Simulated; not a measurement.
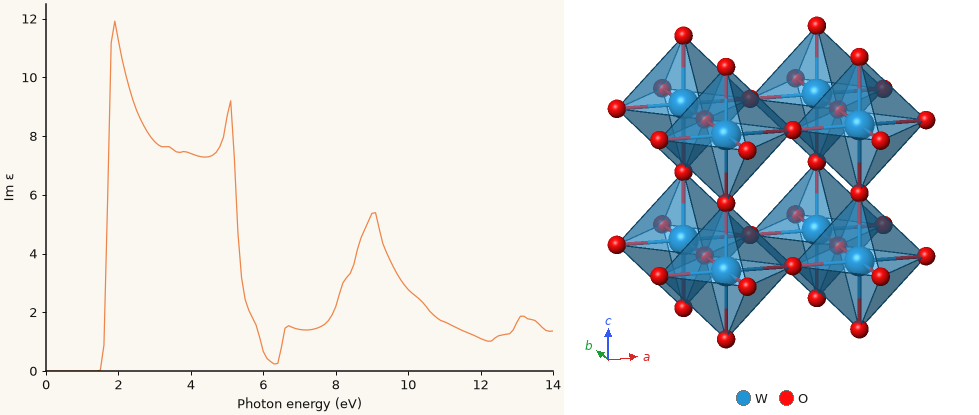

Imaginary part of the dielectric function from interband transitions, 12×12×12 mesh, 0.1 eV broadening. The structure is drawn too. System: WO₃, space group Pm-3m (No. 221), 4 atoms in the cell. Level of theory: DFT PBE, scalar-relativistic, plane waves, PAW, no spin polarisation, 8×8×8 k mesh, 420 eV cutoff, Gaussian smearing of 0.01 eV.

The smallest direct gap is 1.65 eV; Im ε reaches a twentieth of its peak at about 1.6 eV. The most prominent peaks of Im ε lie at 1.9 eV (12), 5.1 eV (9.2) and 9.1 eV (5.4). All three diagonal components agree, so the response is isotropic. It absorbs visible light at this level: direct transitions start within the visible range (semilocal gaps are too small, so the true onset lies higher).

Independent particles: no excitons or local fields. Spin-orbit coupling is left out, which matters for W.

Timing: the PBE single point behind this (4 atoms in its input) took 42 s on one thread of Intel Xeon Platinum 8259CL (Skylake/Cascade Lake), with a peak memory of 0.95 GiB. The host was shared, so the time is rough. The program was a development build.
